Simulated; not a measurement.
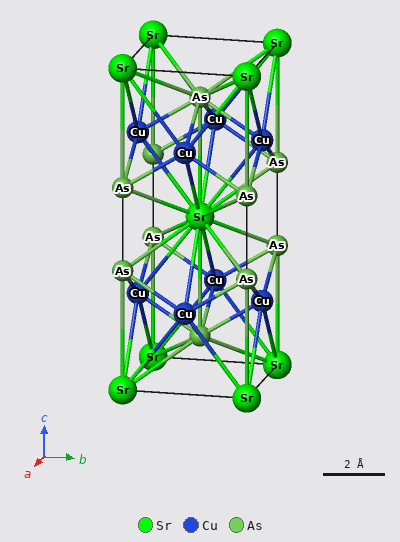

Fig. 1: The structure as given in the input (ball-and-stick view of the cell 2 times as large as that of the calculation, set on its symmetry axes, seen slightly off an axis).

**Run report: SrCu₂As₂, band-structure calculation**

SrCu₂As₂ (I4/mmm, 5 atoms in the cell), computed with DFT PBE, scalar-relativistic, plane waves, PAW, no spin polarisation.

The structure derives from a Materials Project entry. Figures and captions count atoms from 1; the log counts them from 0 in places.

### Input
```yaml
crystal:
  lattice:
    - [-2.1025466287, 2.1025466287, 5.497313384]
    - [2.1025466287, -2.1025466287, 5.497313384]
    - [2.1025466287, 2.1025466287, -5.497313384]
  atoms:
    - { symbol: Sr, position: [0.0, 0.0, 0.0] }
    - { symbol: Cu, position: [0.25, 0.75, 0.5] }
    - { symbol: Cu, position: [0.75, 0.25, 0.5] }
    - { symbol: As, position: [0.6291652947, 0.6291652947, 0.0] }
    - { symbol: As, position: [0.3708347053, 0.3708347053, 0.0] }
basis:
  ecutwfc: 420
kpoints:
  mp_grid: { grid: [12, 12, 12] }
  band_path:
    path:
      - [[0.0, 0.0, 0.0], [0.0, 0.0, 0.5], [0.25, 0.25, 0.25], [0.0, 0.5, 0.0], [0.0, 0.0, 0.0], [0.5, 0.5, -0.5], [0.28657045, 0.71342955, -0.28657045]]
      - [[-0.28657045, 0.28657045, 0.28657045], [0.0, 0.0, 0.0]]
      - [[0.0, 0.0, 0.5], [-0.0731409, 0.0731409, 0.5]]
      - [[0.5, 0.5, -0.0731409], [0.5, 0.5, -0.5]]
    npoints: 14
hamiltonian:
  xc: pbe
scf:
  occupations: { method: gaussian, width: 0.1 }
  n_extra_bands: 12
output:
  forces: true
  stress: true
  eigenvalues: true
  populations: true
  dos: { projected: true, de: 0.02, nscf_kmesh: { grid: [18, 18, 18] } }
  bader: true
  write_density: true
  write_potential: true
  elf: true
  volumetric_format: npy
```

Run as:
```bash
dft run input.yaml --threads 2 --pin off --max-ram 5120MiB --backend cpu --events-out ev --progress --plain --runs-dir out
```

### The program's output
```
scf.n_extra_bands = 12 over 39 filled bands (N_el = 78.0): the run solves 51 bands
Engine: dft, aarch64-unknown-linux-gnu
Pseudopotentials: kind: paw
Pseudopotential: Sr, paw, valence charge 10, recommended cutoff 420 eV (normal), Sr.paw
Pseudopotential: Cu, paw, valence charge 19, recommended cutoff 420 eV (normal), Cu.paw
Pseudopotential: As, paw, valence charge 15, recommended cutoff 420 eV (normal), As.paw
Functional definition: PBE
  parameter kappa = 0.804
  parameter beta = 0.06672455060314922
  exchange = pbe_x(kappa = kappa, mu = beta*pi^2/3)
  correlation = pbe_c(beta = beta)
Crystal: 5 atoms, lattice volume = 97.208 Å³
Basis set: ecut = 420 eV, 1903 PW (Γ), exchange–correlation on 90×90×90 points (8 copies of the dense FFT grid, shifted against one another)
Bands: 51, of which v1, the nominal top of the filled ones, is band 39 counted from 1 (38 counted from 0)
Symmetry: 16 space group operations
Space group: I4/mmm (ITA 139), of the structure as read, at distance tolerance 4.6e-5 Å
k-points: 163 of 1728
Non-local potential: Sr, projectors of the file, l = 0: 3, l = 1: 2, l = 2: 2
Non-local potential: Cu, projectors of the file, l = 0: 3, l = 1: 2, l = 2: 3, l = 3: 1
Non-local potential: As, projectors of the file, l = 0: 2, l = 1: 2, l = 2: 3, l = 3: 1
PAW form: soft (Blöchl's): semilocal exchange-correlation on the pseudo side does not see the compensation charge
PAW one-centre angular grid: Sr, 110 points (default); XC on 64 Gauss nodes
PAW one-centre angular grid: Cu, 590 points (default); XC on 64 Gauss nodes
PAW one-centre angular grid: As, 590 points (default); XC on 64 Gauss nodes
Initial density: superposition of atomic densities (neutral atoms: chi_scale 0, normalization atom), corrected by the library's trained network
Initial wavefunctions: pseudopotential atomic-orbital guess
Functional: x = pbe(κ = 0.804, μ = 0.2195149727645171), c = pbe(β = 0.06672455060314922)
SCF iter   1: F=—  HF=-26509.413119 eV  |F-HF|=—  |Δ(HF+E_count)|=         —  Δρ=2.17e-3  dr2=1.10e-2  ethr=1.77e-3  ⟨swp⟩=7.2  Hψ=35491  notcnv=0  defer=241
preconditioner: auto → Kerker (q_TF=auto, 2.630 Å⁻¹)  [metal: Δε(μ)=0.007 eV  Ē_g=10.915 eV  σ=0.100 eV  W_gap=0.04  n_scr=32 (ndim 8)  ℏωp=23.8 eV  f_vac=0.002  D(μ)=2.19/eV (n_scr^D=10)]
SCF iter   2: F=—  HF=-26509.417371 eV  |F-HF|=—  |Δ(HF+E_count)|=   4.25e-3  Δρ=1.15e-3  dr2=1.23e-3  ethr=1.41e-5  ⟨swp⟩=2.0  Hψ=11997  notcnv=0  defer=311
SCF iter   3: F=—  HF=-26509.417281 eV  |F-HF|=—  |Δ(HF+E_count)|=   8.98e-5  Δρ=5.78e-4  dr2=4.97e-4  ethr=1.57e-6  ⟨swp⟩=2.0  Hψ=9939  notcnv=0  defer=311
SCF iter   4: F=—  HF=-26509.417226 eV  |F-HF|=—  |Δ(HF+E_count)|=   5.54e-5  Δρ=2.11e-4  dr2=1.33e-4  ethr=6.37e-7  ⟨swp⟩=2.2  Hψ=9945  notcnv=0  defer=311
SCF iter   5: F=—  HF=-26509.417206 eV  |F-HF|=—  |Δ(HF+E_count)|=   1.95e-5  Δρ=1.30e-4  dr2=4.07e-5  ethr=1.71e-7  ⟨swp⟩=1.9  Hψ=8924  notcnv=0  defer=311
SCF iter   6: F=—  HF=-26509.417244 eV  |F-HF|=—  |Δ(HF+E_count)|=   3.77e-5  Δρ=5.37e-5  dr2=8.89e-6  ethr=5.21e-8  ⟨swp⟩=1.6  Hψ=7941  notcnv=0  defer=311
SCF iter   7: F=—  HF=-26509.417242 eV  |F-HF|=—  |Δ(HF+E_count)|=   2.15e-6  Δρ=2.77e-5  dr2=2.25e-6  ethr=1.14e-8  ⟨swp⟩=2.0  Hψ=11706  notcnv=0  defer=311
SCF iter   8: F=—  HF=-26509.417241 eV  |F-HF|=—  |Δ(HF+E_count)|=   4.46e-7  Δρ=7.23e-6  dr2=1.60e-7  ethr=2.88e-9  ⟨swp⟩=2.0  Hψ=9173  notcnv=0  defer=311
SCF iter   9: F=-26509.417241 eV  HF=-26509.417241 eV  |F-HF|=2.48e-8  |Δ(HF+E_count)|=   3.25e-8  Δρ=3.65e-6  dr2=3.52e-8  ethr=1.28e-10  ⟨swp⟩=15.1  Hψ=61526  notcnv=0
SCF 1 converged in 9 iterations: F = -26509.417241 eV  dr2 = 3.52e-8
  greatest PAW one-centre occupation: 1.000 electrons in one spin orbital (limit 2), on the Cu atom at site 2 (counted from 0), in its partial waves of l = 0
```

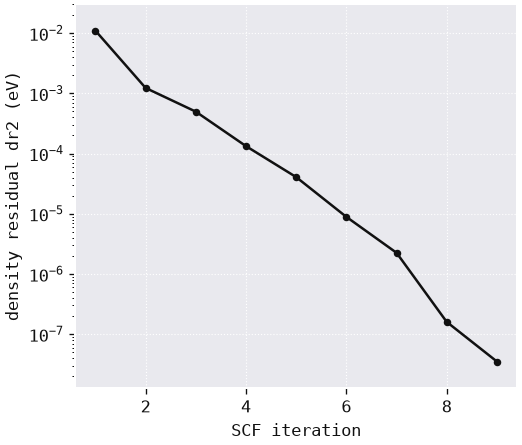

Fig. 2: Convergence of the self-consistent field: density residual dr2 against the SCF iteration. The residual falls at every step.

```
NSCF: frozen V_eff on 130 k-points
NSCF: frozen V_eff on 480 k-points
SCF converged after 9 iterations
Free energy (F): -26509.417241 eV
Harris-Foulkes:  -26509.417241 eV  (|F-HF|=2.48e-8)
Internal energy: -26509.406253 eV  (E = F + TS)
E sigma→0 (E₀):  -26509.411747 eV
Entropy (-TS):   -0.010988 eV (-2.198 meV/atom)
Fermi energy:    11.944849 eV
--- Per-component energies (eV) ---
  E_band       = -1388.665835
  E_kinetic    = 1051.822142
  E_local      = -15249.694625  (includes V_loc(G=0)·N_el)
  E_nonlocal   = -352.624147
  E_hartree    = 7102.958306
  E_xc         = -510.945608
  E_vxc        = -551.928248  (∫ρ·V_xc dr)
  E_paw        = -9697.265828  (= ΣΔE_a)
  E_vpaw       = -492.138762  (= ΣTr[D̂ρ^β])
  E_aug_tail   = 0.000604  (compensation charges beyond the density's cutoff)
  E_ewald      = -8853.657097
  E_smearing   = -0.010988  (= −TS)
  E_closure    = 0.000000  (closes the sum)
  Σ components = -26509.417241   (vs F -26509.417241, Δ=0.00e0)
--- Forces (eV/Å), atoms counted from 1 ---
  atom   1  Sr    -0.00000000     0.00000000     0.00000000
  atom   2  Cu     0.00000000     0.00000000     0.00000000
  atom   3  Cu     0.00000000    -0.00000000     0.00000000
  atom   4  As     0.00000000     0.00000000     0.00438584
  atom   5  As     0.00000000     0.00000000    -0.00438584
  max |Σ_I F_I| component: 3.47e-18 eV/Å
--- Stress (GPa, compression-positive) ---
       -0.038900       0.000000       0.000000
        0.000000      -0.038900       0.000000
        0.000000       0.000000       0.022771
  P = ⅓ Tr σ = -0.0183 GPa (-0.183 kbar)
--- Band table (eV; the first three rows and the last of 163) ---
  k-point 0: bands = ["-100.9010", "-100.9001", "-58.2851", "-58.2837", "-58.2836", "-58.2836", "-58.2756", "-58.2756", "-23.7140", "-23.6873", "-23.6873", "-23.6844", "-23.6791", "-23.6791", "-23.6158", "-23.6155", "-23.6117", "-23.6101", "-23.4631", "-5.5447", "-5.4786", "-5.4786", "-0.6188", "1.7035", "5.9843", "7.8491", "7.8491", "8.2029", "8.3080", "8.5626", "8.5626", "9.0322", "9.1442", "9.2380", "9.5955", "9.8774", "9.8774", "11.9463", "11.9463", "12.5420", "13.7674", "13.9510", "14.1254", "16.2030", "16.2515", "16.9051", "17.7308", "17.7308", "19.8099", "19.8099", "20.2153"]
  k-point 1: bands = ["-100.9009", "-100.9001", "-58.2851", "-58.2838", "-58.2836", "-58.2830", "-58.2762", "-58.2755", "-23.7140", "-23.6877", "-23.6873", "-23.6844", "-23.6791", "-23.6790", "-23.6158", "-23.6154", "-23.6117", "-23.6101", "-23.4619", "-5.5404", "-5.4961", "-5.4877", "-0.5303", "1.6875", "6.0632", "7.7229", "7.8683", "8.2248", "8.3448", "8.4066", "8.6095", "9.0197", "9.1340", "9.2065", "9.3771", "9.8160", "9.9274", "11.4279", "11.4904", "13.2518", "14.1102", "14.2814", "14.4564", "16.1018", "16.5227", "16.8375", "17.6931", "17.7996", "18.8352", "19.5530", "19.8175"]
  k-point 2: bands = ["-100.9009", "-100.9002", "-58.2849", "-58.2839", "-58.2838", "-58.2814", "-58.2778", "-58.2754", "-23.7138", "-23.6886", "-23.6874", "-23.6843", "-23.6792", "-23.6789", "-23.6156", "-23.6151", "-23.6122", "-23.6102", "-23.4583", "-5.5372", "-5.5293", "-5.5127", "-0.2963", "1.6517", "6.2266", "7.4702", "7.9158", "7.9241", "8.2861", "8.4265", "8.7279", "8.9927", "9.0878", "9.1267", "9.1508", "9.6376", "9.9390", "10.8579", "10.9282", "14.1103", "14.3614", "14.7676", "15.5787", "15.6721", "16.6526", "17.0398", "17.5964", "17.5988", "17.9116", "19.5038", "19.9104"]
  k-point 162: bands = ["-100.9009", "-100.9001", "-58.2851", "-58.2837", "-58.2836", "-58.2836", "-58.2756", "-58.2756", "-23.7145", "-23.6882", "-23.6882", "-23.6841", "-23.6782", "-23.6782", "-23.6164", "-23.6149", "-23.6110", "-23.6107", "-23.4628", "-5.5742", "-5.4791", "-5.4791", "0.2890", "0.3697", "6.9948", "7.8864", "7.8864", "8.1168", "8.3130", "8.4101", "8.4101", "8.9069", "9.2386", "9.5955", "9.8585", "9.8585", "10.8564", "10.9131", "12.2761", "12.7662", "12.7662", "13.2157", "16.2378", "16.2607", "16.5079", "16.6860", "16.7416", "16.9091", "16.9091", "16.9499", "16.9499"]
--- Löwdin populations: 5 sites ---
  site symbol       q [e]
     0     Sr      8.3947
     1     Cu     18.4506
     2     Cu     18.4506
     3     As     16.0039
     4     As     16.0039
  spilling = 0.008926 (of n_electrons = 78.000000)
--- Bader charges: 5 sites ---
  site symbol  charge [e]  shift [e]
     0     Sr      1.3738     0.0000
     1     Cu      0.0715     0.0039
     2     Cu      0.0715     0.0039
     3     As     -0.7584     0.0039
     4     As     -0.7585     0.0039
  estimated error of the sums over rays = 8.2e-4 e
```

### File bader_charges.tsv
```
# site	symbol	x_ang	y_ang	z_ang	partial_charge_e	electrons	volume_ang3	relative_density_drop	shared_charge_e	partial_wave_shift_e
# quadrature_error_electrons = 8.2e-4
0	Sr	0.0000	0.0000	0.0000	1.37385	36.62615	18.88	-	1.37385	0.00000
1	Cu	2.1025	0.0000	2.7487	0.07153	28.92847	14.94	-	0.07153	0.00392
2	Cu	0.0000	2.1025	2.7487	0.07153	28.92847	14.94	-	0.07153	0.00392
3	As	0.0000	0.0000	6.9174	-0.75843	33.75843	24.23	-	-0.75843	0.00392
4	As	0.0000	0.0000	4.0772	-0.75848	33.75848	24.23	-	-0.75848	0.00392
```

### File populations.tsv
```
# site	symbol	l	j	q
# orbitals = lowdin
# n_electrons = 78.000000
# spilling = 0.008926
0	Sr	0_4S	-	1.978257
0	Sr	0_5S	-	0.427185
0	Sr	1_4P	-	5.989210
1	Cu	0_3S	-	1.995809
1	Cu	0_4S	-	0.696633
1	Cu	1_3P	-	5.998334
1	Cu	2_3D	-	9.759854
2	Cu	0_3S	-	1.995809
2	Cu	0_4S	-	0.696633
2	Cu	1_3P	-	5.998334
2	Cu	2_3D	-	9.759854
3	As	0_4S	-	1.789738
3	As	1_4P	-	4.215002
3	As	2_3D	-	9.999199
4	As	0_4S	-	1.789738
4	As	1_4P	-	4.215002
4	As	2_3D	-	9.999199
```

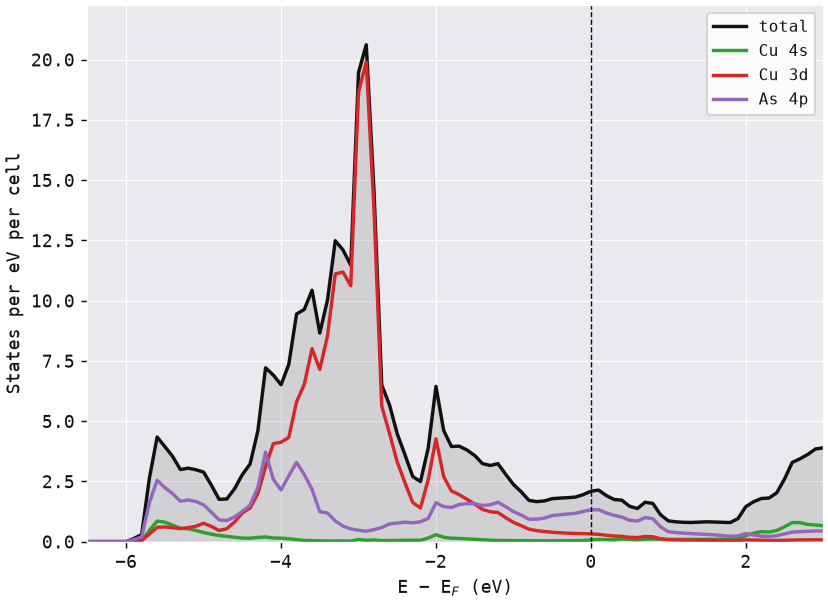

Fig. 3: Density of states (projected on Löwdin-orthogonalised atomic shells), with energies from the Fermi level. There are states at the Fermi level: a metal at this level of theory.

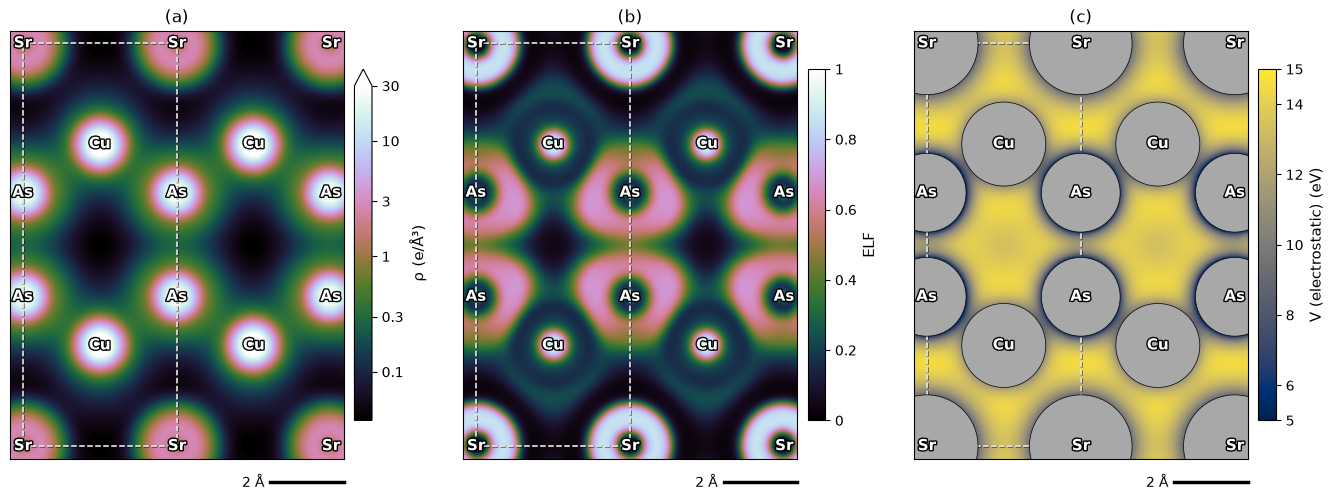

Fig. 4: (a) valence electron density; (b) ELF; (c) electrostatic potential energy of an electron on the (100) plane of the conventional cell. Grey discs, where drawn, cover atomic cores. Cu–As (2.49 Å): the density is about 0.39 e/Å³ at the midpoint; the ELF is about 0.45 at the midpoint. Sr–Cu (3.46 Å): ρ is about 0.07 e/Å³ halfway; the ELF is about 0.10 at the midpoint (no localised pair between them). Away from the nuclei the density in this plane falls to 0.04 e/Å³ at its lowest. The strong features right at Sr and Cu lie inside the PAW spheres (semicore, d or f shells) and say nothing about bonding. Outside the cores the potential energy rises away from the atoms and is highest about 1.9 Å from the nearest atoms; outside the discs it spans about 9 eV, and its zero is arbitrary. The fields are those of the smooth PAW valence density.

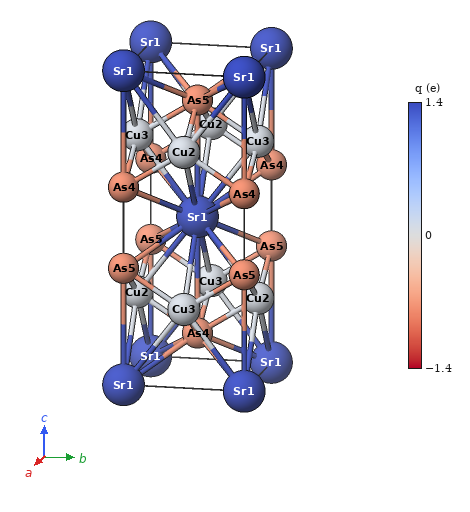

Fig. 5: Bader charges, as the colour of each atom (ball-and-stick view of the cell 2 times as large as that of the calculation, set on its symmetry axes, seen slightly off an axis; atoms are numbered from 1 in the order of the input). By element: Sr +1.37, Cu +0.07 and As −0.76 e.

### Summary

```json
{"quantity": "outcome", "value": "converged"}
{"quantity": "space group (tolerance 0.01 Å)", "value": "I4/mmm (139)"}
{"quantity": "electrons treated", "value": "78"}
{"quantity": "free energy", "value": "−26509.4172 eV"}
{"quantity": "Fermi energy", "value": "11.945 eV"}
{"quantity": "gap on the k-point mesh", "value": "none (metallic)"}
{"quantity": "pressure", "value": "−0.02 GPa"}
{"quantity": "largest force (length of the vector)", "value": "0.004 eV/Å"}
{"quantity": "hardware", "value": "2 threads of Arm Neoverse V2, 24 GiB of memory available, shared host"}
{"quantity": "wall time", "value": "1.8 min (CPU time 3.6 min)"}
{"quantity": "peak memory", "value": "1.5 GiB"}
```
